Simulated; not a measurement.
# From Ni to Co

System: Ni (4 atoms in the cell).
Method of the first run: DFT PBE, scalar-relativistic, plane waves, PAW, spin-polarised.
System of the second run: Co (P6₃/mmc, 4 atoms in the cell).

On the first run: The structure was made by swapping elements on the sites of another compound; it need not be a known phase. On the second run: The structure derives from a Materials Project entry. Text and figures count atoms from 1; the logs count them from 0 in places.

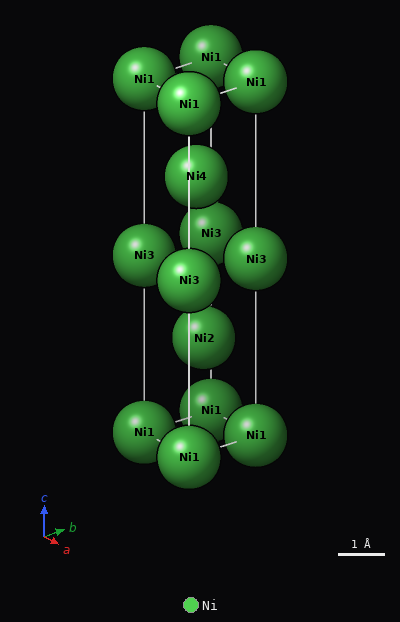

Fig. 1: The input geometry (spheres-only view of the cell of the calculation, seen slightly off an axis; atoms are numbered from 1 in the order of the input).

Input, the first run:
```yaml
crystal:
  lattice:
    - [2.4651588541, 0.0, 0.0]
    - [-1.2325794271, 2.134890192, 0.0]
    - [0.0, 0.0, 8.007446261]
  atoms:
    - { symbol: Ni, position: [0.0, 0.0, 0.0], spin: 2.0 }
    - { symbol: Ni, position: [0.3333333333, 0.6666666667, 0.25], spin: 2.0 }
    - { symbol: Ni, position: [0.0, 0.0, 0.5], spin: 2.0 }
    - { symbol: Ni, position: [0.6666666667, 0.3333333333, 0.75], spin: 2.0 }
basis:
  ecutwfc: 420
kpoints:
  mp_grid: { grid: [12, 12, 2] }
hamiltonian:
  xc: pbe
scf:
  occupations: { method: gaussian, width: 0.1 }
  lower_state_search: "off"
output:
  forces: true
  stress: true
  eigenvalues: true
  populations: true
magnetization:
  spin_polarized: true
```

Command:
```bash
dft run input.yaml --threads 1 --pin off --max-ram 2560MiB --backend cpu --events-out ev --progress --plain --runs-dir out
```

Hardware: 1 thread of Intel Xeon (Sapphire Rapids), 64 GiB of memory available, shared host.

Output, shortened to warnings, some set-up lines, iterations and results (the first run):
```
Basis set: ecut = 420 eV, 789 PW (Γ), exchange–correlation on 36×36×108 points (8 copies of the dense FFT grid, shifted against one another)
Symmetry: 24 space group operations
k-points: 38 of 288
Initial density: superposition of atomic densities (chi_scale 0.1, normalization cell)
[...]
SCF iter   1: F=—  HF=-23357.693645 eV  |F-HF|=—  |Δ(HF+E_count)|=         —  Δρ=1.25e-1 (↑1.22e-1 ↓1.25e-1)  dr2=2.77e-2  dr2_m=5.87e0  M=3.764 μB ∫|m|=4.148 μB  β_m=0.30  …
SCF iter   2: F=—  HF=-23358.135763 eV  |F-HF|=—  |Δ(HF+E_count)|=   4.42e-1  Δρ=1.06e-1 (↑9.29e-2 ↓1.06e-1)  dr2=4.79e-2  dr2_m=3.81e0  M=3.424 μB ∫|m|=3.857 μB  β_m=0.54  …
SCF iter   3: F=—  HF=-23358.987641 eV  |F-HF|=—  |Δ(HF+E_count)|=   8.52e-1  Δρ=5.68e-2 (↑3.06e-2 ↓5.68e-2)  dr2=2.12e0  dr2_m=1.40e-1  M=2.859 μB ∫|m|=3.261 μB  β_m=0.46  …
SCF iter   4: F=—  HF=-23358.850352 eV  |F-HF|=—  |Δ(HF+E_count)|=   1.37e-1  Δρ=4.65e-2 (↑1.53e-2 ↓4.65e-2)  dr2=1.22e0  dr2_m=1.22e-1  M=2.648 μB ∫|m|=3.051 μB  β_m=0.33  …
SCF iter   5: F=—  HF=-23358.805659 eV  |F-HF|=—  |Δ(HF+E_count)|=   4.47e-2  Δρ=1.27e-2 (↑7.52e-3 ↓1.27e-2)  dr2=6.28e-2  dr2_m=2.40e-2  M=2.742 μB ∫|m|=3.126 μB  β_m=0.47  …
SCF iter   6: F=—  HF=-23358.811812 eV  |F-HF|=—  |Δ(HF+E_count)|=   6.15e-3  Δρ=3.77e-3 (↑1.72e-3 ↓3.77e-3)  dr2=6.30e-3  dr2_m=1.54e-3  M=2.824 μB ∫|m|=3.186 μB  β_m=0.74  …
SCF iter   7: F=—  HF=-23358.813191 eV  |F-HF|=—  |Δ(HF+E_count)|=   1.38e-3  Δρ=1.58e-3 (↑1.58e-3 ↓1.28e-3)  dr2=1.41e-3  dr2_m=2.87e-4  M=2.836 μB ∫|m|=3.177 μB  β_m=0.87  …
SCF iter   8: F=—  HF=-23358.813176 eV  |F-HF|=—  |Δ(HF+E_count)|=   1.56e-5  Δρ=3.53e-4 (↑2.63e-4 ↓3.53e-4)  dr2=4.36e-5  dr2_m=2.17e-5  M=2.830 μB ∫|m|=3.162 μB  β_m=0.81  …
SCF iter   9: F=—  HF=-23358.813181 eV  |F-HF|=—  |Δ(HF+E_count)|=   5.80e-6  Δρ=7.21e-5 (↑3.16e-5 ↓7.21e-5)  dr2=1.62e-6  dr2_m=6.64e-7  M=2.832 μB ∫|m|=3.164 μB  β_m=0.91  …
SCF iter  10: F=—  HF=-23358.813182 eV  |F-HF|=—  |Δ(HF+E_count)|=   6.77e-7  Δρ=3.32e-5 (↑1.45e-5 ↓3.32e-5)  dr2=1.47e-7  dr2_m=1.78e-7  M=2.832 μB ∫|m|=3.163 μB  β_m=0.92  …
SCF iter  11: F=—  HF=-23358.813182 eV  |F-HF|=—  |Δ(HF+E_count)|=   3.40e-8  Δρ=1.90e-5 (↑3.62e-6 ↓1.90e-5)  dr2=1.24e-7  dr2_m=3.14e-8  M=2.832 μB ∫|m|=3.163 μB  β_m=0.96  …
SCF iter  12: F=-23358.813182 eV  HF=-23358.813182 eV  |F-HF|=3.93e-8  |Δ(HF+E_count)|=   1.16e-9  Δρ=9.19e-6 (↑2.79e-6 ↓9.19e-6)  dr2=4.15e-8  dr2_m=4.78e-9  M=2.832 μB …
SCF 1 converged in 12 iterations: F = -23358.813182 eV  dr2 = 4.15e-8
SCF converged after 12 iterations
Magnetization: 2.8315 μB (37.4158 up, 34.5842 down)
Absolute magnetization: 3.1662 μB (∫|ρ↑−ρ↓|, with the PAW one-centre terms)
Spin contamination: 0.0286 ħ² per cell (⟨S²⟩ above its minimum at these occupations)
Per-site moments (μB) at R_I (Å): [(0.7421964001184451, 1.0131993510603845), (0.7463536957076286, 1.0131993510603847), (0.742196400118445, 1.0131993510603847), (0.7463536957076278, 1.0131993510603845)]
Free energy (F): -23358.813182 eV
Harris-Foulkes:  -23358.813182 eV  (|F-HF|=3.93e-8)
Internal energy: -23358.780754 eV  (E = F + TS)
E sigma→0 (E₀):  -23358.796968 eV
Entropy (-TS):   -0.032428 eV (-8.107 meV/atom)
Fermi energy:    18.954256 eV
--- Per-component energies (eV) ---
  E_band       = -1089.044643
  E_kinetic    = 1130.746642
  E_local      = -13534.348196  (includes V_loc(G=0)·N_el)
  E_nonlocal   = 2540.581755
  E_hartree    = 5655.022807
  E_xc         = -340.576234
  E_vxc        = -439.270048  (∫ρ·V_xc dr)
  E_paw        = -6516.847188  (= ΣΔE_a)
  E_vpaw       = -2096.815336  (= ΣTr[D̂ρ^β])
  E_aug_tail   = 0.002196  (compensation charges beyond the density's cutoff)
  E_ewald      = -12293.362538
  E_smearing   = -0.032428  (= −TS)
  E_closure    = -0.000000  (closes the sum)
  Σ components = -23358.813182   (vs F -23358.813182, Δ=0.00e0)
--- Forces (eV/Å), atoms counted from 1 ---
  atom   1  Ni     0.00000000    -0.00000000     0.00000000
  atom   2  Ni    -0.00000000    -0.00000000     0.00000000
  atom   3  Ni    -0.00000000    -0.00000000     0.00000000
  atom   4  Ni     0.00000000     0.00000000     0.00000000
  max |Σ_I F_I| component: 1.39e-17 eV/Å
--- Stress (GPa, compression-positive) ---
        7.188248       0.000000       0.000000
        0.000000       7.188248       0.000000
        0.000000       0.000000       9.674820
  P = ⅓ Tr σ = 8.0171 GPa (80.171 kbar)
--- Löwdin populations: 4 sites ---
  site symbol       q [e]    m [muB]
     0     Ni     17.7840     0.7357
     1     Ni     17.7800     0.7406
     2     Ni     17.7840     0.7357
     3     Ni     17.7800     0.7406
  spilling = 0.012111 (of n_electrons = 72.000000)
```

For the second run the input was changed thus:
```diff
-    - [2.4651588541, 0.0, 0.0]
-    - [-1.2325794271, 2.134890192, 0.0]
-    - [0.0, 0.0, 8.007446261]
+    - [2.4705617809, 0.0, 0.0]
+    - [-1.2352808905, 2.1395692639, 0.0]
+    - [0.0, 0.0, 8.0882338]
-    - { symbol: Ni, position: [0.0, 0.0, 0.0], spin: 2.0 }
-    - { symbol: Ni, position: [0.3333333333, 0.6666666667, 0.25], spin: 2.0 }
-    - { symbol: Ni, position: [0.0, 0.0, 0.5], spin: 2.0 }
-    - { symbol: Ni, position: [0.6666666667, 0.3333333333, 0.75], spin: 2.0 }
+    - { symbol: Co, position: [0.0, 0.0, 0.0], spin: 3.0 }
+    - { symbol: Co, position: [0.33333333, 0.66666667, 0.25], spin: 3.0 }
+    - { symbol: Co, position: [0.0, 0.0, 0.5], spin: 3.0 }
+    - { symbol: Co, position: [0.66666667, 0.33333333, 0.75], spin: 3.0 }
```

What does this change do to the results?

The total energies belong to different systems, so their difference says nothing on which is more stable or more accurate. The net moment of the cell goes from 2.83 to 6.80 μB. The pressure goes from 8.02 to 5.58 GPa. The volume per atom goes from 10.54 to 10.69 Å³. The SCF takes 11 iterations against 12. The plane waves at Γ go from 789 to 813.

Output, shortened to warnings, some set-up lines, iterations and results (the second run):
```
Basis set: ecut = 420 eV, 813 PW (Γ), exchange–correlation on 36×36×120 points (8 copies of the dense FFT grid, shifted against one another)
Symmetry: 24 space group operations
k-points: 38 of 288
Initial density: superposition of atomic densities (chi_scale 0.1, normalization cell)
[...]
SCF iter   1: F=—  HF=-20503.641006 eV  |F-HF|=—  |Δ(HF+E_count)|=         —  Δρ=1.33e-1 (↑1.33e-1 ↓8.42e-2)  dr2=8.08e-1  dr2_m=4.53e0  M=7.528 μB ∫|m|=7.918 μB  β_m=0.30  …
SCF iter   2: F=—  HF=-20503.986896 eV  |F-HF|=—  |Δ(HF+E_count)|=   3.46e-1  Δρ=9.18e-2 (↑9.18e-2 ↓7.68e-2)  dr2=1.07e-1  dr2_m=2.77e0  M=7.215 μB ∫|m|=7.702 μB  β_m=0.65  …
SCF iter   3: F=—  HF=-20504.768594 eV  |F-HF|=—  |Δ(HF+E_count)|=   7.82e-1  Δρ=2.88e-2 (↑2.88e-2 ↓2.35e-2)  dr2=5.46e-1  dr2_m=3.30e-3  M=6.847 μB ∫|m|=7.427 μB  β_m=0.55  …
SCF iter   4: F=—  HF=-20504.574888 eV  |F-HF|=—  |Δ(HF+E_count)|=   1.94e-1  Δρ=7.59e-3 (↑7.59e-3 ↓4.78e-3)  dr2=2.85e-2  dr2_m=4.01e-3  M=6.751 μB ∫|m|=7.354 μB  β_m=0.67  …
SCF iter   5: F=—  HF=-20504.580268 eV  |F-HF|=—  |Δ(HF+E_count)|=   5.38e-3  Δρ=1.93e-2 (↑4.30e-3 ↓1.93e-2)  dr2=2.08e-1  dr2_m=2.26e-2  M=6.798 μB ∫|m|=7.380 μB  β_m=0.42  …
SCF iter   6: F=—  HF=-20504.572699 eV  |F-HF|=—  |Δ(HF+E_count)|=   7.57e-3  Δρ=2.76e-3 (↑9.83e-4 ↓2.76e-3)  dr2=2.26e-3  dr2_m=9.90e-4  M=6.807 μB ∫|m|=7.388 μB  β_m=0.62  …
SCF iter   7: F=—  HF=-20504.572472 eV  |F-HF|=—  |Δ(HF+E_count)|=   2.27e-4  Δρ=7.42e-4 (↑7.42e-4 ↓3.97e-4)  dr2=1.43e-4  dr2_m=4.91e-5  M=6.802 μB ∫|m|=7.379 μB  β_m=0.81  …
SCF iter   8: F=—  HF=-20504.572574 eV  |F-HF|=—  |Δ(HF+E_count)|=   1.02e-4  Δρ=4.33e-4 (↑2.07e-4 ↓4.33e-4)  dr2=4.47e-5  dr2_m=3.13e-5  M=6.799 μB ∫|m|=7.375 μB  β_m=0.90  …
SCF iter   9: F=—  HF=-20504.572589 eV  |F-HF|=—  |Δ(HF+E_count)|=   1.52e-5  Δρ=1.41e-4 (↑9.49e-5 ↓1.41e-4)  dr2=1.17e-5  dr2_m=1.92e-6  M=6.800 μB ∫|m|=7.376 μB  β_m=0.95  …
SCF iter  10: F=—  HF=-20504.572589 eV  |F-HF|=—  |Δ(HF+E_count)|=   4.70e-8  Δρ=3.34e-5 (↑8.72e-6 ↓3.34e-5)  dr2=4.56e-7  dr2_m=1.09e-7  M=6.801 μB ∫|m|=7.376 μB  β_m=0.98  …
SCF iter  11: F=-20504.572589 eV  HF=-20504.572589 eV  |F-HF|=8.98e-9  |Δ(HF+E_count)|=   3.97e-9  Δρ=4.27e-6 (↑2.87e-6 ↓4.27e-6)  dr2=1.13e-8  dr2_m=1.48e-9  M=6.801 μB …
SCF 1 converged in 11 iterations: F = -20504.572589 eV  dr2 = 1.13e-8
SCF converged after 11 iterations
Magnetization: 6.8007 μB (37.4004 up, 30.5996 down)
Absolute magnetization: 7.3782 μB (∫|ρ↑−ρ↓|, with the PAW one-centre terms)
Spin contamination: 0.1037 ħ² per cell (⟨S²⟩ above its minimum at these occupations)
Per-site moments (μB) at R_I (Å): [(1.757496000778809, 1.0191067346264122), (1.7758491488429722, 1.0191067346264122), (1.7574960007788105, 1.0191067346264122), (1.7758491488429722, 1.0191067346264122)]
Free energy (F): -20504.572589 eV
Harris-Foulkes:  -20504.572589 eV  (|F-HF|=8.98e-9)
Internal energy: -20504.552959 eV  (E = F + TS)
E sigma→0 (E₀):  -20504.562774 eV
Entropy (-TS):   -0.019631 eV (-4.908 meV/atom)
Fermi energy:    19.099969 eV
--- Per-component energies (eV) ---
  E_band       = -954.898792
  E_kinetic    = 1816.184481
  E_local      = -11241.788186  (includes V_loc(G=0)·N_el)
  E_nonlocal   = 1816.174317
  E_hartree    = 4715.193864
  E_xc         = -636.824843
  E_vxc        = -821.838598  (∫ρ·V_xc dr)
  E_paw        = -6060.631726  (= ΣΔE_a)
  E_vpaw       = -1954.018770  (= ΣTr[D̂ρ^β])
  E_aug_tail   = 0.000336  (compensation charges beyond the density's cutoff)
  E_ewald      = -10912.861201
  E_smearing   = -0.019631  (= −TS)
  E_closure    = 0.000000  (closes the sum)
  Σ components = -20504.572589   (vs F -20504.572589, Δ=0.00e0)
--- Forces (eV/Å), atoms counted from 1 ---
  atom   1  Co    -0.00000000    -0.00000000    -0.00000000
  atom   2  Co    -0.00000000     0.00000000     0.00000000
  atom   3  Co     0.00000000    -0.00000000     0.00000000
  atom   4  Co     0.00000000     0.00000000     0.00000000
  max |Σ_I F_I| component: 5.78e-18 eV/Å
--- Stress (GPa, compression-positive) ---
        6.821441       0.000000       0.000000
        0.000000       6.821441       0.000000
        0.000000       0.000000       3.107940
  P = ⅓ Tr σ = 5.5836 GPa (55.836 kbar)
--- Löwdin populations: 4 sites ---
  site symbol       q [e]    m [muB]
     0     Co     16.7827     1.7559
     1     Co     16.7764     1.7691
     2     Co     16.7827     1.7559
     3     Co     16.7764     1.7691
  spilling = 0.012967 (of n_electrons = 68.000000)
```

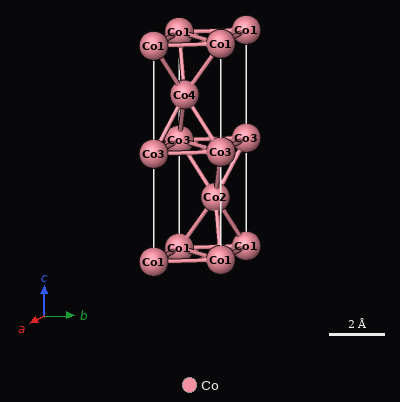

Fig. 2: The input structure of the second run (ball-and-stick view of the cell of the calculation, seen slightly off an axis; atoms are numbered from 1 in the order of the input).

The two runs side by side:

| quantity | the first run | the second run |
| --- | --- | --- |
| outcome | converged | converged |
| free energy per atom (eV) | −5839.7033 | −5126.1431 |
| energy per atom, smearing taken to zero (eV) | −5839.6992 | −5126.1407 |
| gap on the mesh (eV) | 0.00 | 0.00 |
| net moment of the cell (μB) | 2.83 | 6.80 |
| absolute moment of the cell (μB) | 3.17 | 7.38 |
| pressure (GPa) | 8.02 | 5.58 |
| volume per atom (Å³) | 10.54 | 10.69 |
| largest force (eV/Å) | 0.000 | 0.000 |
| SCF iterations | 12 | 11 |
| irreducible k-points | 38 | 38 |
| plane waves at Γ | 789 | 813 |
| wall time (shared host) | 8 s | 8 s |

For the first run: The cell is under a pressure of 8.0 GPa at this level, so it is not at its volume of zero pressure.
